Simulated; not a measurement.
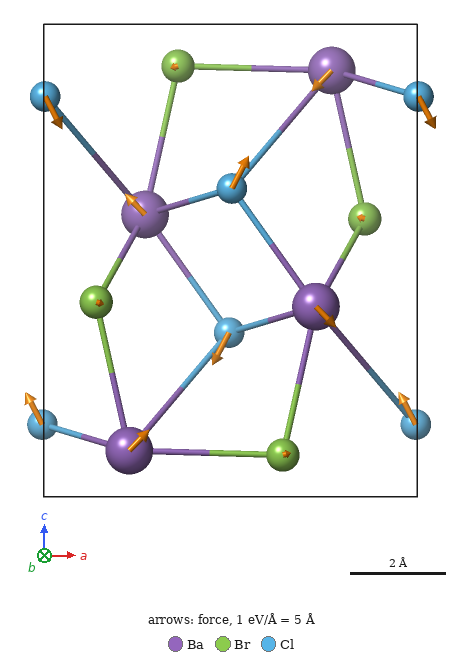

Starting geometry of a crystal of BaBrCl (built on the database structure type) with the computed forces as orange arrows. The picture is a ball-and-stick view of the cell of the calculation, seen along the b axis.

All numbers below come from DFT, r2SCAN+rVV10, plane waves, PAW.

Input
```yaml
crystal:
  lattice:
    - [7.8977481186, 0.0, 0.0]
    - [0.0, 4.9061727696, 0.0]
    - [0.0, 0.0, 9.9880837181]
  atoms:
    - { symbol: Ba, position: [0.7288358029, 0.25, 0.4024784383] }
    - { symbol: Ba, position: [0.2711641971, 0.75, 0.5975215617] }
    - { symbol: Ba, position: [0.2288358029, 0.25, 0.0975215617] }
    - { symbol: Ba, position: [0.7711641971, 0.75, 0.9024784383] }
    - { symbol: Br, position: [0.8596022303, 0.75, 0.5881923752] }
    - { symbol: Br, position: [0.1403977697, 0.25, 0.4118076248] }
    - { symbol: Br, position: [0.3596022303, 0.75, 0.9118076248] }
    - { symbol: Br, position: [0.6403977697, 0.25, 0.0881923752] }
    - { symbol: Cl, position: [0.5035889456, 0.25, 0.6526210247] }
    - { symbol: Cl, position: [0.4964110544, 0.75, 0.3473789753] }
    - { symbol: Cl, position: [1.0035889456, 0.25, 0.8473789753] }
    - { symbol: Cl, position: [-0.0035889456, 0.75, 0.1526210247] }
kpoints:
  mp_grid: { grid: [4, 6, 2] }
hamiltonian:
  xc: r2scan
  dispersion: rvv10
scf:
  occupations: { method: fermi_dirac, width: 0.03 }
relax:
  f_tol: 0.01
  cell: {}
  max_steps: 120
```

**Is this structure relaxed? If not, where do the atoms go?**

It isn't relaxed: the largest force vector, on Cl atoms, is 0.16 eV/Å. The final displacements follow the starting forces only in part (cosine between the two patterns 0.76). The energy falls by 4.5 meV per atom in 4 accepted moves (5 points after the start). The largest force component goes from 0.14 to 0.0037 eV/Å. Pressure: 0.85 GPa at the start and 0.00 GPa at the end. The SCF was repeated once at an unchanged geometry on a basis and grid sized afresh for the cell, which shifted the energy by less than 0.05 meV per atom at most. The largest moves relative to the cell, 0.13 Å, are those of Cl9, Cl10, Cl11 and Cl12. Cl12 goes along [−3 0 2]. Largest moves by element: Cl 0.13 Å, Br 0.09 Å, Ba 0.08 Å. The drawn cell changes as follows: a 7.898 → 7.925 Å (+0.3 %), b 4.906 → 4.919 Å (+0.3 %), c 9.988 → 9.942 Å (−0.5 %); the volume changes by +0.1 %. Near-neighbour distances that change, for instance: Ba1–Cl12 4.088 → 3.933 Å, Ba1–Cl9 3.067 → 3.152 Å, Ba1–Cl10 3.113 → 3.185 Å, Ba1–Br6 3.252 → 3.287 Å. Bond angles that change, for instance: Ba1–Br8–Ba3 100.9° → 97.8°, Ba1–Cl10–Ba1 104.0° → 101.1°. The space group stays Pnma (No. 62). The run took 21 s on 1 × NVIDIA H100 80GB HBM3 with 2 threads of AMD EPYC 7R13 Processor (Zen 3), on a shared host, peak memory 1.6 GiB.
